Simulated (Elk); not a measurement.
## A series of single points on Cu

System: Cu (1 atom in the cell).
Method: Kohn-Sham DFT of a periodic cell, PBEsol, APW+lo converged, no spin polarisation (Elk 11.2.3 (patched build)).

The 6 runs differ only in the geometry, by an even scaling of the cell at fixed fractional positions. The structure derives from a Materials Project entry.

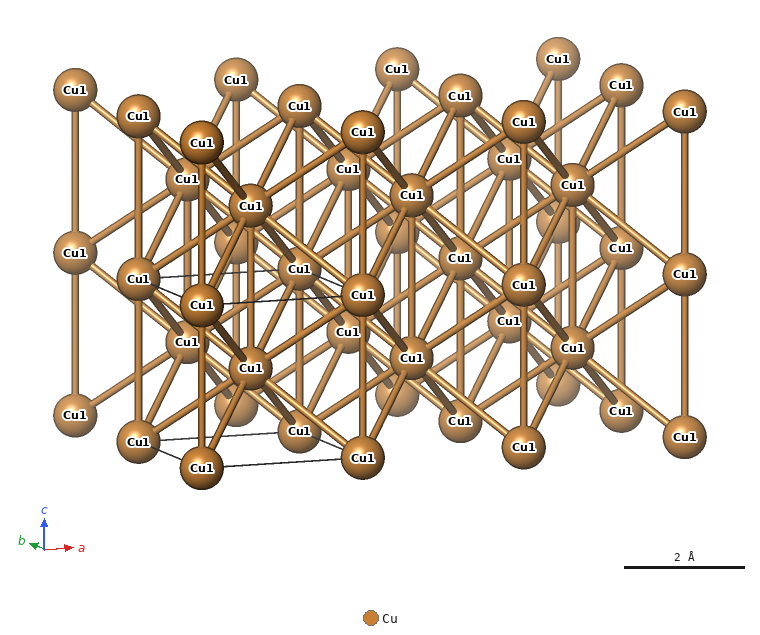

Figure 1. The structure of run 4 (ball-and-stick view of the cell 2 times as large as that of the calculation, set on its symmetry axes, repeated 3 × 2 × 2, seen slightly off an axis; atoms are numbered from 1 in the order of the input). An atom can appear more than once, as a periodic image.

### Input of run 4
```
tasks
  0

xctype
  22

rgkmax
  10.0

gmaxvr
  20.0

lmaxapw
  10

lmaxo
  10

nrmtscf
  1.5

nxlo
  2

lorbcnd
  .true.

nempty
  8

epspot
  1e-06

epsengy
  1e-05

maxscl
  120

stype
  3

swidth
  0.001837466

tforce
  .true.

sppath
  './'

avec
  -2.74454094238 2.74454094238 2.61763887269
  2.74454094238 -2.74454094238 2.61763887269
  2.74454094238 2.74454094238 -2.61763887269

atoms
  1
  'Cu.in'
  1
  0.0000000000 0.0000000000 0.0000000000   0.000 0.000 0.000

ngridk
  13 13 13
```

Command:
```bash
OMP_NUM_THREADS=2 elk
```

Lattice vectors (Å) and fractional positions of run 4:
```
  -1.452349    1.452349    1.385195
   1.452349   -1.452349    1.385195
   1.452349    1.452349   -1.385195
Cu  0.000000  0.000000  0.000000
```

Run 2 has the same physical settings and fractional positions; its lattice vectors (Å) are:
```
  -1.423294    1.423294    1.357483
   1.423294   -1.423294    1.357483
   1.423294    1.423294   -1.357483
```

### Results, with one run withheld

```tsv
run	volume per atom (Å³)	free energy per atom, from the lowest run given (meV)
1	10.771	16.66
2	11.000	?
3	11.229	0.00
4	11.687	3.87
5	11.916	12.10
6	12.146	23.83
```

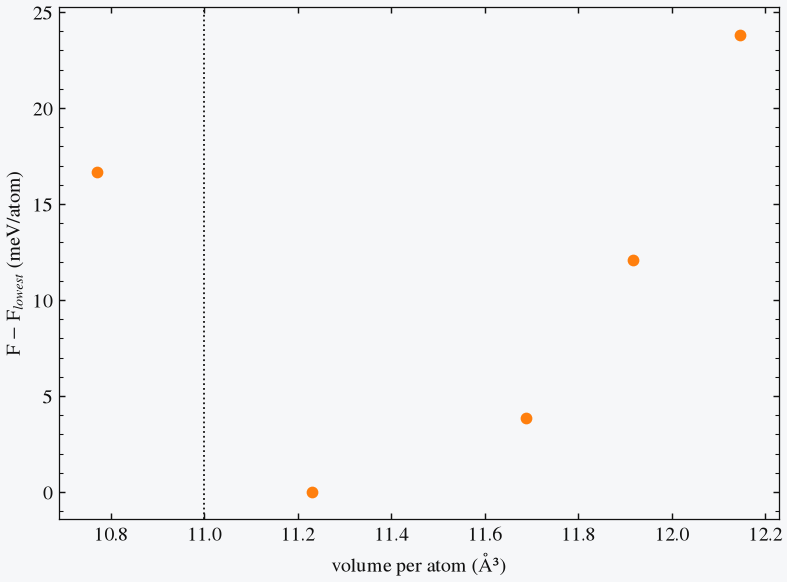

Figure 2. Free energy per atom of the runs given; the dotted line marks run 2.

What should run 2 give?

A cubic polynomial in V^(−2/3) (the Birch–Murnaghan form), fitted to the 5 runs given, misses them by at most 0.02 meV per atom. With x = V^(−2/3) − 0.19591 Å⁻², it reads F = 0.57977 − 1340.2 x + 3.3049e+05 x² + 1.0378e+06 x³ (meV per atom). At run 2 it gives 5.43 meV per atom, and the run itself gives 5.44. The fit has its minimum at 11.357 Å³ per atom, where V d²F/dV² gives 165 GPa. Cell shape and fractional positions are held, so this is the stiffness under even scaling; the relaxed bulk modulus wasn't computed.

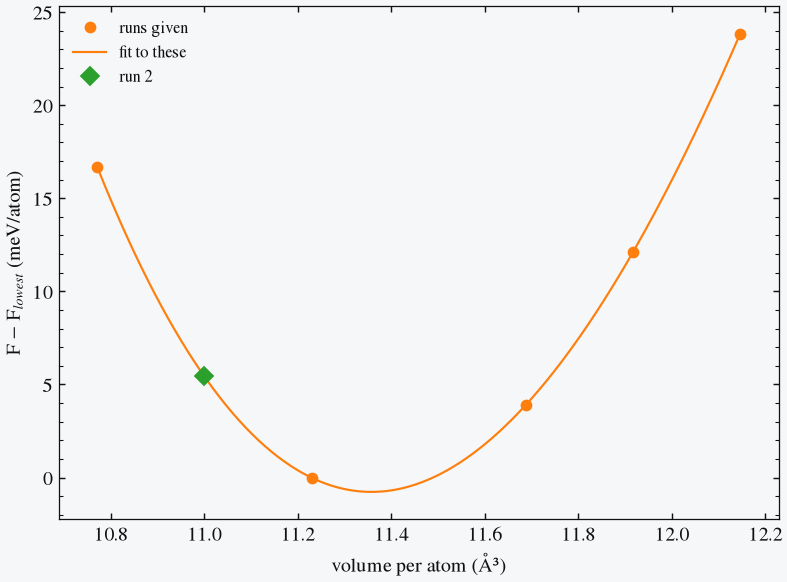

Figure 3. The fit and the withheld run.

### End of the output (run 2)
```
[...]
 exchange                    :     -64.690317730502
 correlation                 :     -1.5989249212266
 electron entropic           :    -0.88799145254168E-04
 total energy                :     -1653.6940839547



Charges :
 core                        :    12.00000000
 valence                     :    17.00000000
 interstitial                :    1.164494711
 muffin-tins (core leakage)
  species : 1 (Cu)
   atom 1                    :    27.83550529     (  0.5798973526E-03)
 total in muffin-tins        :    27.83550529
 total calculated charge     :    28.99941444
 total charge                :    29.00000000
 error                       :   0.5855637805E-03

┌──────────────────────────────┐
│ Self-consistent loop stopped │
└──────────────────────────────┘

Warning : core states of species 1 leak from the muffin-tin :   0.5798973526E-03

Wrote STATE.OUT

Warning : forces can be off the total's slope at a low rgkmax or by a GGA

Forces :
 species :    1 (Cu)
  atom :    1
   Hellmann-Feynman          :     0.00000000    0.00000000    0.00000000
   IBS                       :     0.00000000   -0.00000000   -0.00000000
   total force               :     0.00000000    0.00000000    0.00000000
   total magnitude           :     0.00000000
```

Warnings of the run: core states of species 1 leak from the muffin-tin; forces can be off the total's slope: 2 to 8 per cent in diamond at rgkmax 7 and under, 4e-4 Ha/bohr in iron by PBE: check them with a larger rgkmax.

Timing: 6 timed runs behind this (PBEsol equation of state) needed 51 to 57 s of wall time each (median 55 s), on 2 threads of Arm Neoverse V2. The hosts were shared, so the times are rough.
